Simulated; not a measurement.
Start from this file.

```cif
data_structure
_symmetry_space_group_name_H-M 'P 1'
_symmetry_Int_Tables_number 1
_cell_length_a 2.8530
_cell_length_b 2.8530
_cell_length_c 3.3665
_cell_angle_alpha 90.000
_cell_angle_beta 90.000
_cell_angle_gamma 90.000
_cell_volume 27.40
loop_
_atom_site_label
_atom_site_type_symbol
_atom_site_fract_x
_atom_site_fract_y
_atom_site_fract_z
_atom_site_occupancy
Zn1 Zn 0.50000 0.50000 0.50000 1
Pd1 Pd 0.00000 0.00000 0.00000 1
```

What does this file describe?

Answer. Formula: ZnPd. The symmetry is that of P4/mmm (No. 123), on a primitive tetragonal lattice. There are 2 atoms in the cell: 1 Zn, 1 Pd. Each Zn atom is coordinated by eight Pd and four Zn in a distorted cuboctahedral arrangement (2.63 Å to Pd, 2.85 Å to Zn). Each Pd atom is coordinated by eight Zn and four Pd in a distorted cuboctahedral arrangement (2.63 Å to Zn, 2.85 Å to Pd). The bonds build a three-dimensional framework.

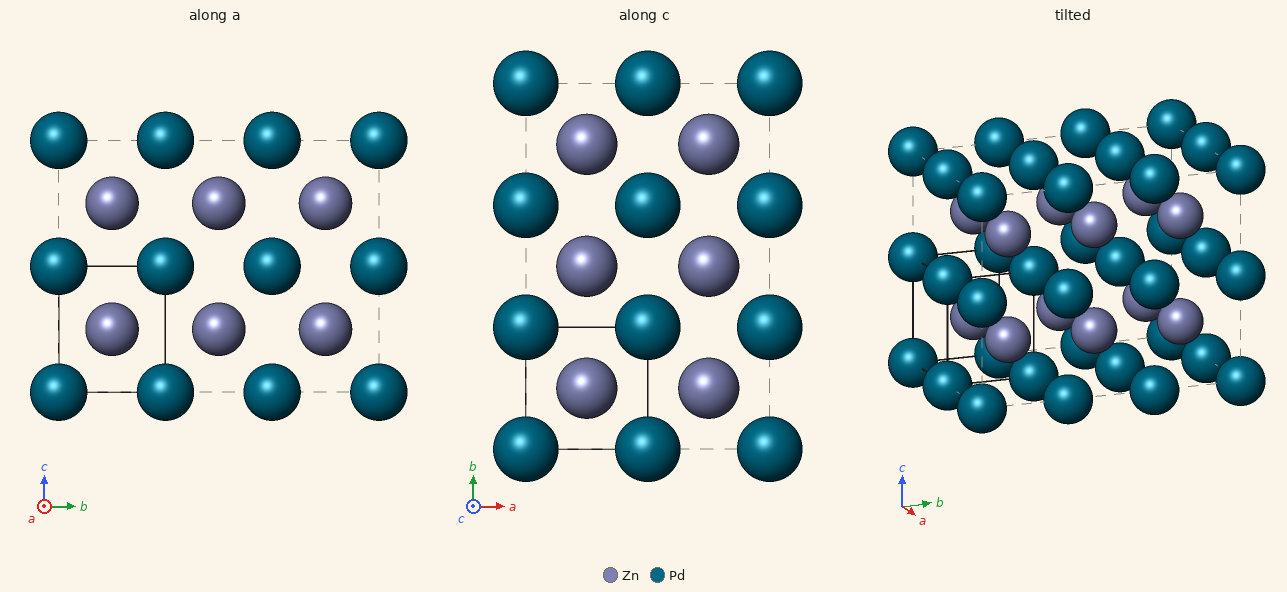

View along the a axis, along the c axis and slightly off an axis, drawn as a spheres-only model. The solid frame is a single conventional unit cell within a 2×3×2 block.

Starting structure: a structure listed in the Materials Project. The final geometry of a relaxation with DFT PBEsol, scalar-relativistic, plane waves, PAW is shown.

Cost: a run of the PBEsol cell relaxation behind this (2 atoms in its input) took 53 s of wall time on one thread (processor not recorded). The program was a development build.
